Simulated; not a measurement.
Geometry relaxation of NbN (part 2 of 2)

NbN (Fm-3m, 2 atoms in the cell); DFT PBEsol, scalar-relativistic, plane waves, PAW, no spin polarisation; cutoff 420 eV, 16×16×16 k-mesh, Fermi–Dirac smearing of 0.15 eV. The structure derives from an entry of the Crystallography Open Database. It belongs to a series of runs on one base structure; here: relaxed at 50 GPa.

Geometry of the input (Å; fractional positions):
```
0.0000  2.1909  2.1909
2.1909  0.0000  2.1909
2.1909  2.1909  0.0000
Nb 0.5000  0.5000  0.5000
N  0.0000  0.0000  0.0000
```

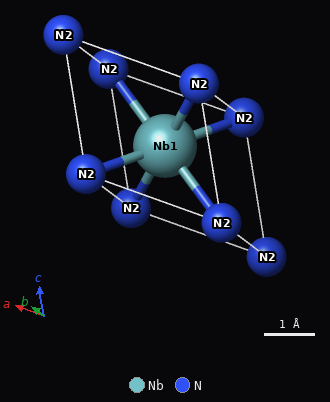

Fig. 1: The geometry at step 2 of the log (ball-and-stick view of the cell of the calculation, seen at an oblique angle; atoms are numbered from 1 in the order of the input).

## Output, continued
```
relax step   4: F+E_penalty+E_count = -4875.96818620 eV  Δ(F+E_penalty+E_count) = +3.133e-2 eV  max|allowed force component| = 5.686e-30 eV/Å  Δτ_max = 0.0000 Å  P = +49.852 GPa  Ω = 18.732 Å³  energy of the carried Pulay correction = +6.641e-3 eV  (6 SCF iters, dr2 threshold 2.00e-7 eV, accepted)
Crystal: 2 atoms, lattice volume = 18.727 Å³
iter 1 solved again at ethr=5.62e-9 eV; its pass at ethr=3.10e-3 eV (dr2=1.01e-6 eV) is discarded
SCF iter   1: F=—  HF=-4875.966582 eV  |F-HF|=—  |Δ(HF+E_count)|=         —  Δρ=7.32e-5  dr2=9.72e-7  ethr=5.62e-9  ⟨swp⟩=1.0  Hψ=11805  notcnv=0
preconditioner: auto → none  [metal: Δε(μ)=0.004 eV  Ē_g=25.675 eV  σ=0.150 eV  W_gap=0.01  n_scr=8 (ndim 8)  ℏωp=34.3 eV  f_vac=0.000  D(μ)=0.83/eV (n_scr^D=8)]
SCF iter   2: F=—  HF=-4875.966581 eV  |F-HF|=—  |Δ(HF+E_count)|=   6.81e-7  Δρ=3.01e-5  dr2=1.87e-7  ethr=5.40e-9  ⟨swp⟩=1.0  Hψ=2465  notcnv=0
iter 3 did not close the SCF: its close was put off for the readings that it lacked (scf_convergence_deferred on its scf_iter line)
SCF iter   3: F=-4875.966581 eV  HF=-4875.966581 eV  |F-HF|=7.73e-10  |Δ(HF+E_count)|=   4.30e-8  Δρ=3.66e-6  dr2=1.58e-9  ethr=1.04e-9  ⟨swp⟩=1.1  Hψ=2563  notcnv=0
iter 4 did not close the SCF: its close was put off for the readings that it lacked (scf_convergence_deferred on its scf_iter line)
SCF iter   4: F=-4875.966581 eV  HF=-4875.966581 eV  |F-HF|=1.09e-11  |Δ(HF+E_count)|=  1.66e-10  Δρ=6.02e-7  dr2=3.70e-11  ethr=8.77e-12  ⟨swp⟩=2.2  Hψ=3016  notcnv=0
iter 5 did not close the SCF: its close was put off for the readings that it lacked (scf_convergence_deferred on its scf_iter line)
SCF iter   5: F=-4875.966581 eV  HF=-4875.966581 eV  |F-HF|=0.00e0  |Δ(HF+E_count)|=  2.73e-12  Δρ=5.31e-8  dr2=9.63e-14  ethr=1.00e-12  ⟨swp⟩=1.0  Hψ=2466  notcnv=0
SCF iter   6: F=-4875.966581 eV  HF=-4875.966581 eV  |F-HF|=0.00e0  |Δ(HF+E_count)|=  2.73e-12  Δρ=9.13e-9  dr2=1.04e-14  ethr=1.00e-12  ⟨swp⟩=3.1  Hψ=7996  notcnv=0
SCF 5 converged in 6 iterations: F = -4875.966581 eV  dr2 = 1.04e-14
relax step   5: F+E_penalty+E_count = -4875.96658094 eV  Δ(F+E_penalty+E_count) = +1.605e-3 eV  max|allowed force component| = 3.862e-30 eV/Å  Δτ_max = 0.0000 Å  P = +50.001 GPa  Ω = 18.727 Å³  energy of the carried Pulay correction = +6.656e-3 eV  (6 SCF iters, accepted)
Basis set: ecut = 420 eV, 339 PW (Γ), exchange–correlation on 40×40×40 points (8 copies of the dense FFT grid, shifted against one another)
Initial wavefunctions: pseudopotential atomic-orbital guess (no wavefunctions were taken with the density)
iter 1 solved again at ethr=2.72e-8 eV; its pass at ethr=3.10e-3 eV (dr2=4.90e-6 eV) is discarded
SCF iter   1: F=—  HF=-4875.962762 eV  |F-HF|=—  |Δ(HF+E_count)|=         —  Δρ=4.91e-4  dr2=6.43e-6  ethr=2.72e-8  ⟨swp⟩=3.1  Hψ=18233  notcnv=0
SCF iter   2: F=—  HF=-4875.962758 eV  |F-HF|=—  |Δ(HF+E_count)|=   4.17e-6  Δρ=2.34e-4  dr2=1.19e-6  ethr=2.72e-8  ⟨swp⟩=2.1  Hψ=3095  notcnv=0
SCF iter   3: F=—  HF=-4875.962760 eV  |F-HF|=—  |Δ(HF+E_count)|=   1.50e-6  Δρ=1.86e-5  dr2=1.11e-8  ethr=6.60e-9  ⟨swp⟩=2.0  Hψ=3073  notcnv=0
SCF iter   4: F=—  HF=-4875.962760 eV  |F-HF|=—  |Δ(HF+E_count)|=   1.38e-8  Δρ=1.14e-6  dr2=1.82e-10  ethr=6.17e-11  ⟨swp⟩=2.1  Hψ=3455  notcnv=0
SCF iter   5: F=—  HF=-4875.962760 eV  |F-HF|=—  |Δ(HF+E_count)|=  6.09e-11  Δρ=2.52e-7  dr2=5.70e-12  ethr=1.01e-12  ⟨swp⟩=2.2  Hψ=3724  notcnv=0
SCF iter   6: F=-4875.962760 eV  HF=-4875.962760 eV  |F-HF|=0.00e0  |Δ(HF+E_count)|=  1.82e-12  Δρ=1.19e-8  dr2=1.57e-14  ethr=1.00e-12  ⟨swp⟩=4.1  Hψ=7156  notcnv=0
SCF 6 converged in 6 iterations: F = -4875.962760 eV  dr2 = 1.57e-14
relax step   6: F+E_penalty+E_count = -4875.96275962 eV  Δ(F+E_penalty+E_count) = +3.821e-3 eV  max|allowed force component| = 8.825e-30 eV/Å  Δτ_max = 0.0000 Å  P = +49.638 GPa  Ω = 18.727 Å³  stress off target by 3.62e-1 GPa  SCF on the basis re-selected at this cell (its energy is not comparable with the rows above)  (6 SCF iters)
basis re-selected at this cell: Δ(F+E_penalty+E_count) = +3.821e-3 eV, ΔP = -0.363 GPa vs the last step (what re-selecting the basis moved, of the pressure what is left beyond the Pulay correction that the steps carried, after the strain that the cell walked since its last selection, with what the two solves' SCF thresholds leave and, on support functions, any second-order correction that the steps lacked; it is no measure of the basis error at this ecutwfc). The dense FFT grid was sized anew with the basis: this SCF ran on 20×20×20 points, the steps before it on 24×24×24, so part of this shift can come from that change (see relax.cell in the input reference). This SCF's stress stands 3.62e-1 GPa from its target on what of the cell is left free (relax.cell.stress_tol is 2.00e-2 GPa) and its largest allowed force component is 8.83e-30 eV/Å (relax.f_tol is 1.00e-3 eV/Å): not within both, so this SCF does not close the relaxation
Crystal: 2 atoms, lattice volume = 18.714 Å³
iter 1 solved again at ethr=3.33e-8 eV; its pass at ethr=3.10e-3 eV (dr2=6.00e-6 eV) is discarded
SCF iter   1: F=—  HF=-4875.958885 eV  |F-HF|=—  |Δ(HF+E_count)|=         —  Δρ=1.78e-4  dr2=5.77e-6  ethr=3.33e-8  ⟨swp⟩=1.0  Hψ=11784  notcnv=0
preconditioner: auto → none  [metal: Δε(μ)=0.004 eV  Ē_g=25.682 eV  σ=0.150 eV  W_gap=0.01  n_scr=8 (ndim 8)  ℏωp=34.3 eV  f_vac=0.000  D(μ)=0.83/eV (n_scr^D=8)]
SCF iter   2: F=—  HF=-4875.958876 eV  |F-HF|=—  |Δ(HF+E_count)|=   9.19e-6  Δρ=7.32e-5  dr2=1.11e-6  ethr=3.20e-8  ⟨swp⟩=1.0  Hψ=2465  notcnv=0
iter 3 did not close the SCF: its close was put off for the readings that it lacked (scf_convergence_deferred on its scf_iter line)
SCF iter   3: F=-4875.958876 eV  HF=-4875.958876 eV  |F-HF|=4.70e-9  |Δ(HF+E_count)|=   2.54e-7  Δρ=8.94e-6  dr2=9.54e-9  ethr=6.15e-9  ⟨swp⟩=1.1  Hψ=2566  notcnv=0
iter 4 did not close the SCF: its close was put off for the readings that it lacked (scf_convergence_deferred on its scf_iter line)
SCF iter   4: F=-4875.958876 eV  HF=-4875.958876 eV  |F-HF|=8.37e-11  |Δ(HF+E_count)|=  8.86e-10  Δρ=1.45e-6  dr2=2.14e-10  ethr=5.30e-11  ⟨swp⟩=2.1  Hψ=2965  notcnv=0
iter 5 did not close the SCF: its close was put off for the readings that it lacked (scf_convergence_deferred on its scf_iter line)
SCF iter   5: F=-4875.958876 eV  HF=-4875.958876 eV  |F-HF|=9.09e-13  |Δ(HF+E_count)|=  6.37e-12  Δρ=1.31e-7  dr2=6.02e-13  ethr=1.19e-12  ⟨swp⟩=2.5  Hψ=3937  notcnv=0
SCF iter   6: F=-4875.958876 eV  HF=-4875.958876 eV  |F-HF|=9.09e-13  |Δ(HF+E_count)|=    0.00e0  Δρ=7.45e-9  dr2=5.20e-15  ethr=1.00e-12  ⟨swp⟩=3.0  Hψ=8001  notcnv=0
SCF 7 converged in 6 iterations: F = -4875.958876 eV  dr2 = 5.20e-15
relax step   7: F+E_penalty+E_count = -4875.95887578 eV  Δ(F+E_penalty+E_count) = +3.884e-3 eV  max|allowed force component| = 5.555e-30 eV/Å  Δτ_max = 0.0000 Å  P = +50.001 GPa  Ω = 18.714 Å³  energy of the carried Pulay correction = +3.814e-5 eV  (6 SCF iters, dr2 threshold 2.00e-7 eV, accepted)
iter 1 solved again at ethr=2.82e-8 eV; its pass at ethr=3.10e-3 eV (dr2=5.08e-6 eV) is discarded
SCF iter   1: F=—  HF=-4875.958864 eV  |F-HF|=—  |Δ(HF+E_count)|=         —  Δρ=2.04e-6  dr2=1.34e-10  ethr=2.82e-8  ⟨swp⟩=3.0  Hψ=18207  notcnv=0
eigensolver tolerance schedule: the retry pair's looser diagonalisation over-reported the residual by 37924.68 of it (diagonalisation noise at 0.53 of the residual, at the tolerance the schedule requests for it); recorded, not acted on — ethr = c·dr2/N_el stays at c = 1.0e-1
SCF iter   2: F=—  HF=-4875.958857 eV  |F-HF|=—  |Δ(HF+E_count)|=   7.23e-6  Δρ=1.00e-6  dr2=2.40e-11  ethr=1.00e-12  ⟨swp⟩=3.1  Hψ=4728  notcnv=0
iter 3 did not close the SCF: its close was put off for the readings that it lacked (scf_convergence_deferred on its scf_iter line)
SCF iter   3: F=-4875.958857 eV  HF=-4875.958857 eV  |F-HF|=9.09e-13  |Δ(HF+E_count)|=  3.00e-11  Δρ=1.60e-7  dr2=6.69e-13  ethr=1.00e-12  ⟨swp⟩=1.0  Hψ=2465  notcnv=0
iter 4 did not close the SCF: its close was put off for the readings that it lacked (scf_convergence_deferred on its scf_iter line)
SCF iter   4: F=-4875.958857 eV  HF=-4875.958857 eV  |F-HF|=0.00e0  |Δ(HF+E_count)|=  9.09e-13  Δρ=2.34e-8  dr2=1.84e-14  ethr=1.00e-12  ⟨swp⟩=1.0  Hψ=2465  notcnv=0
iter 5 did not close the SCF: its close was put off for the readings that it lacked (scf_convergence_deferred on its scf_iter line)
SCF iter   5: F=-4875.958857 eV  HF=-4875.958857 eV  |F-HF|=9.09e-13  |Δ(HF+E_count)|=  9.09e-13  Δρ=8.12e-9  dr2=3.61e-15  ethr=1.00e-12  ⟨swp⟩=1.0  Hψ=2465  notcnv=0
iter 6 did not close the SCF: its close was put off for the readings that it lacked (scf_convergence_deferred on its scf_iter line)
SCF iter   6: F=-4875.958857 eV  HF=-4875.958857 eV  |F-HF|=1.82e-12  |Δ(HF+E_count)|=  9.09e-13  Δρ=1.34e-9  dr2=7.01e-17  ethr=1.00e-12  ⟨swp⟩=1.0  Hψ=2465  notcnv=0
SCF iter   7: F=-4875.958857 eV  HF=-4875.958857 eV  |F-HF|=2.73e-12  |Δ(HF+E_count)|=  2.73e-12  Δρ=1.73e-10  dr2=3.94e-18  ethr=1.00e-12  ⟨swp⟩=1.8  Hψ=5699  notcnv=0
SCF 8 converged in 7 iterations: F = -4875.958857 eV  dr2 = 3.94e-18
relax step   8: F+E_penalty+E_count = -4875.95885685 eV  Δ(F+E_penalty+E_count) = +1.893e-5 eV  max|allowed force component| = 8.086e-30 eV/Å  Δτ_max = 0.0000 Å  P = +49.999 GPa  Ω = 18.714 Å³  stress off target by 6.86e-4 GPa  SCF on the basis re-selected at this cell (its energy is not comparable with the rows above)  (7 SCF iters)
basis re-selected at this cell: Δ(F+E_penalty+E_count) = +1.893e-5 eV, ΔP = -0.002 GPa vs the last step (what re-selecting the basis moved, of the pressure what is left beyond the Pulay correction that the steps carried, after the strain that the cell walked since its last selection, with what the two solves' SCF thresholds leave and, on support functions, any second-order correction that the steps lacked; it is no measure of the basis error at this ecutwfc). This SCF's stress stands 6.86e-4 GPa from its target on what of the cell is left free (relax.cell.stress_tol is 2.00e-2 GPa) and its largest allowed force component is 8.09e-30 eV/Å (relax.f_tol is 1.00e-3 eV/Å): within both
SCF converged after 7 iterations
Free energy (F): -4875.958857 eV
Harris-Foulkes:  -4875.958857 eV  (|F-HF|=2.73e-12)
Internal energy: -4875.898522 eV  (E = F + TS)
E sigma→0 (E₀):  -4875.928690 eV
Entropy (-TS):   -0.060334 eV (-30.167 meV/atom)
Fermi energy:    23.438107 eV
--- Per-component energies (eV) ---
  E_band       = 37.061631
  E_kinetic    = 539.667091
  E_local      = -636.671187  (includes V_loc(G=0)·N_el)
  E_nonlocal   = 166.462752
  E_hartree    = 195.571038
  E_xc         = -239.003461
  E_vxc        = -295.194071  (∫ρ·V_xc dr)
  E_paw        = -3140.599861  (= ΣΔE_a)
  E_vpaw       = -128.345145  (= ΣTr[D̂ρ^β])
  E_aug_tail   = 0.000115  (compensation charges beyond the density's cutoff)
  E_ewald      = -1761.541817
  E_core_change = 0.216808  (= ΣΔE_core)
  E_smearing   = -0.060334  (= −TS)
  E_closure    = 0.000000  (closes the sum)
  Σ components = -4875.958857   (vs F -4875.958857, Δ=0.00e0)
--- Forces (eV/Å), atoms counted from 1 ---
  atom   1  Nb     0.00000000    -0.00000000     0.00000000
  atom   2  N     -0.00000000     0.00000000    -0.00000000
  max |Σ_I F_I| component: 1.33e-29 eV/Å
--- Stress (GPa, compression-positive) ---
       49.999314       0.000000      -0.000000
        0.000000      49.999314       0.000000
       -0.000000       0.000000      49.999314
  P = ⅓ Tr σ = 49.9993 GPa (499.993 kbar)
--- Band table (eV; the first three rows and the last of 145) ---
  k-point 0: bands = ["-32.7644", "-8.2937", "-8.2937", "-8.2937", "5.1015", "19.7508", "19.7508", "19.7508", "21.0663", "21.0663", "21.0663", "23.2940", "23.2940", "27.8626", "32.6094", "48.4445", "48.4445"]
  k-point 1: bands = ["-32.7554", "-8.3656", "-8.2988", "-8.2988", "5.2154", "19.2118", "19.3136", "19.3136", "21.2452", "21.2452", "21.3853", "23.7781", "23.7781", "28.0931", "32.9217", "47.3516", "47.8336"]
  k-point 2: bands = ["-32.7298", "-8.5656", "-8.3134", "-8.3134", "5.5390", "18.1883", "18.4749", "18.4749", "21.6306", "21.6306", "21.8505", "24.8955", "24.8955", "28.6991", "33.7874", "45.4904", "46.2807"]
  k-point 144: bands = ["-32.4444", "-9.2472", "-9.2472", "-8.9000", "6.5428", "15.9791", "17.0322", "17.0322", "23.3176", "23.3176", "26.9526", "27.9775", "28.9732", "36.5772", "36.5772", "36.9444", "41.5435"]
--- Relaxed structure (6 steps of the walk, 6 accepted, 2 SCFs on fresh bases) ---
  F+E_penalty+E_count = -4875.95885685 eV   max|allowed force component| = 8.086e-30 eV/Å   (the final SCF, on the basis selected at the relaxed cell)
  cell:  # Å, volume = 18.7139 Å³
    - [5.636753007710534e-34, 2.1072285863540805, 2.1072285863540805]
    - [2.1072285863540805, 2.8279317086250736e-33, 2.1072285863540805]
    - [2.1072285863540805, 2.1072285863540805, 3.595421890711951e-33]
  atoms:
    - { symbol: Nb, position: [0.5, 0.5, 0.5] }
    - { symbol: N, position: [-2.1976604814163608e-35, 7.325534938048235e-36, 7.325534938056253e-35] }
```

## Trajectory as extended XYZ (Å, eV, eV/Å), 8 frames, from step=1 to step=8
```
2
Lattice="0.0000 2.1909 2.1909 2.1909 0.0000 2.1909 2.1909 2.1909 0.0000" Properties=species:S:1:pos:R:3:forces:R:3 step=1 energy=-4876.28482 pressure_GPa=0.00
Nb    2.1909    2.1909    2.1909    0.0000   0.0000   0.0000
N     0.0000    0.0000    0.0000    0.0000   0.0000   0.0000
2
Lattice="0.0000 2.0841 2.0841 2.0841 0.0000 2.0841 2.0841 2.0841 0.0000" Properties=species:S:1:pos:R:3:forces:R:3 step=2 energy=-4875.73757 pressure_GPa=69.39
Nb    2.0841    2.0841    2.0841    0.0000   0.0000   0.0000
N     0.0000    0.0000    0.0000    0.0000   0.0000   0.0000
2
Lattice="0.0000 2.1118 2.1118 2.1118 0.0000 2.1118 2.1118 2.1118 0.0000" Properties=species:S:1:pos:R:3:forces:R:3 step=3 energy=-4875.99952 pressure_GPa=46.89
Nb    2.1118    2.1118    2.1118    0.0000   0.0000   0.0000
N     0.0000    0.0000    0.0000    0.0000   0.0000   0.0000
2
Lattice="0.0000 2.1079 2.1079 2.1079 0.0000 2.1079 2.1079 2.1079 0.0000" Properties=species:S:1:pos:R:3:forces:R:3 step=4 energy=-4875.96819 pressure_GPa=49.85
Nb    2.1079    2.1079    2.1079    0.0000   0.0000   0.0000
N     0.0000    0.0000    0.0000    0.0000   0.0000   0.0000
2
Lattice="0.0000 2.1077 2.1077 2.1077 0.0000 2.1077 2.1077 2.1077 0.0000" Properties=species:S:1:pos:R:3:forces:R:3 step=5 energy=-4875.96658 pressure_GPa=50.00
Nb    2.1077    2.1077    2.1077    0.0000   0.0000   0.0000
N     0.0000    0.0000    0.0000    0.0000   0.0000   0.0000
2
Lattice="0.0000 2.1077 2.1077 2.1077 0.0000 2.1077 2.1077 2.1077 0.0000" Properties=species:S:1:pos:R:3:forces:R:3 step=6 energy=-4875.96276 pressure_GPa=49.64
Nb    2.1077    2.1077    2.1077    0.0000   0.0000   0.0000
N     0.0000    0.0000    0.0000    0.0000   0.0000   0.0000
2
Lattice="0.0000 2.1072 2.1072 2.1072 0.0000 2.1072 2.1072 2.1072 0.0000" Properties=species:S:1:pos:R:3:forces:R:3 step=7 energy=-4875.95888 pressure_GPa=50.00
Nb    2.1072    2.1072    2.1072    0.0000   0.0000   0.0000
N     0.0000    0.0000    0.0000    0.0000   0.0000   0.0000
2
Lattice="0.0000 2.1072 2.1072 2.1072 0.0000 2.1072 2.1072 2.1072 0.0000" Properties=species:S:1:pos:R:3:forces:R:3 step=8 energy=-4875.95886 pressure_GPa=50.00
Nb    2.1072    2.1072    2.1072    0.0000   0.0000   0.0000
N     0.0000    0.0000    0.0000    0.0000   0.0000   0.0000
```

## Key numbers

| quantity | value |
| --- | --- |
| outcome | converged |
| space group (tolerance 0.01 Å) | Fm-3m (225) |
| electrons treated | 18 |
| free energy | −4875.9589 eV |
| Fermi energy | 23.438 eV |
| gap on the k-point mesh | none (metallic) |
| pressure | 50.00 GPa |
| final volume | 18.71 Å³ |
| largest force (length of the vector) at the end | under 0.001 eV/Å |
| final cell | a = 2.980 Å, b = 2.980 Å, c = 2.980 Å, α = 60.00°, β = 60.00°, γ = 60.00° |
| hardware | 1 thread of AMD EPYC (Zen 3), 32 GiB of memory available, shared host |
| wall time | 31 s |
| peak memory | 0.44 GiB |

## Remarks

Results are sensitive to the k-point mesh. The cell was relaxed to the target pressure of the input; what is minimised is then the enthalpy E + pV.
